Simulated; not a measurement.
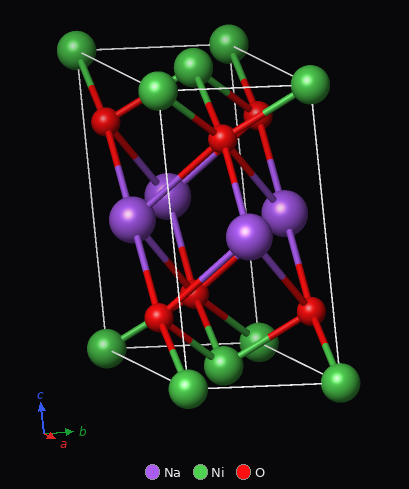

The figure gives a ball-and-stick picture of the atoms, viewed slightly off an axis. The conventional unit cell is drawn as a box.

Cell constants: a = 5.347 Å, b = 2.876 Å, c = 5.556 Å, α = 90.00°, β = 110.88°, γ = 90.00°.

> Formula?

NaNiO$_{2}$. The cell holds 2 Na, 2 Ni, 4 O, counting shared atoms by their share.

> What lattice type does the structure have?

Base-centred monoclinic.

> Which of the 230 space groups is it?

C2/m (No. 12), with Na on 2d, Ni on 2a and O on 4i.

Its origin is a structure as deposited in the Crystallography Open Database. Earlier steps of the study, as a rule a relaxation of our own, may have changed the cell and positions, so they can lie some per cent off the listed ones. It was the input of a calculation with the program.

At this level of theory the run's own cell isn't at rest (compressed, at 5 GPa), so its distances can differ from those at equilibrium, the more so the softer the solid.

The PBE+U single point behind this (4 atoms in its input) took 11 s (wall time) on 4 threads of Intel Xeon Platinum 8259CL (Skylake/Cascade Lake), with a peak memory of 0.79 GiB. The host was shared, so the time is rough. The program was a development build.
